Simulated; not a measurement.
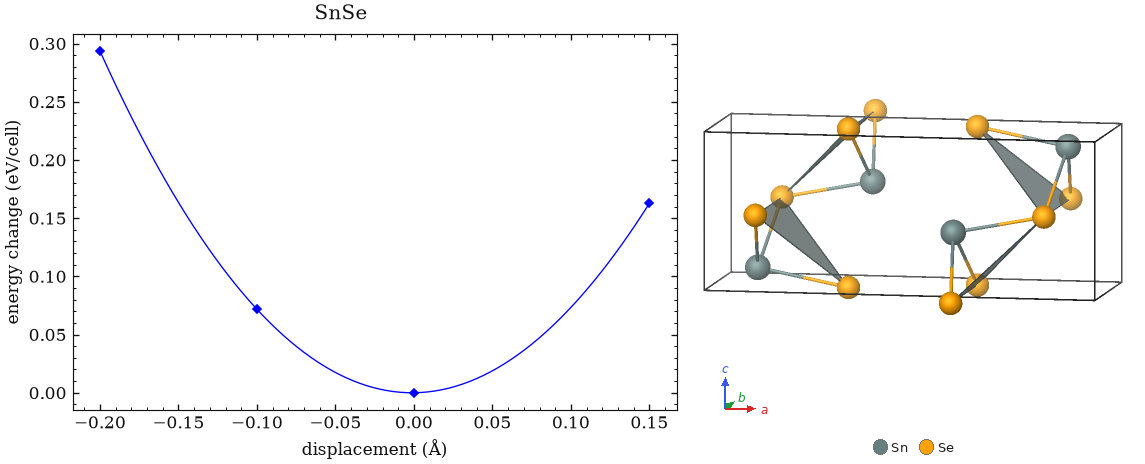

Plotted: energy change against displacement for SnSe, space group Pnma (No. 62). The cell is drawn beside the plot.

Structure:
```
CELL_PARAMETERS angstrom
11.67937 0.00000 0.00000
0.00000 4.12631 0.00000
0.00000 0.00000 4.69273
ATOMIC_POSITIONS crystal
Sn 0.12007 0.25000 0.12405
Sn 0.87993 0.75000 0.87595
Sn 0.37993 0.75000 0.62405
Sn 0.62007 0.25000 0.37595
Se 0.85213 0.25000 0.48813
Se 0.14787 0.75000 0.51187
Se 0.64787 0.75000 0.98813
Se 0.35213 0.25000 0.01187
```

Calculation: all atoms of one element of a crystal moved along a line, all else fixed, by plane-wave density functional theory with PAW datasets, free energies less that of the undisturbed cell; scalar-relativistic. Level: r2SCAN, no spin polarisation.

| setting | value |
| --- | --- |
| wave cutoff | 500 eV |
| k mesh | 4×8×6 |
| occupations | Gaussian |
| smearing width | 0.05 eV |
| k shift | (0, 0, 0) (mesh steps) |
| start | relaxed |
| moved element | Se |
| direction | (−0.9817, 0, −0.1907) (Cartesian unit vector) |

Is the given structure stable along this path?

Yes: the energy rises on both sides of the starting structure, which is therefore a minimum along this path.

Run times: 4 of the runs behind this (r2SCAN single point; inputs of 8 atoms) needed 37 s to 1.9 min of wall time each, on 2 threads of virtual AMD Turin (Zen 5). Launch command: `dft run input.yaml --threads 2 --pin off --max-ram 5120MiB --backend cpu --events-out ev --progress --plain --runs-dir out`. The hosts were shared with other jobs. The program was a development build.
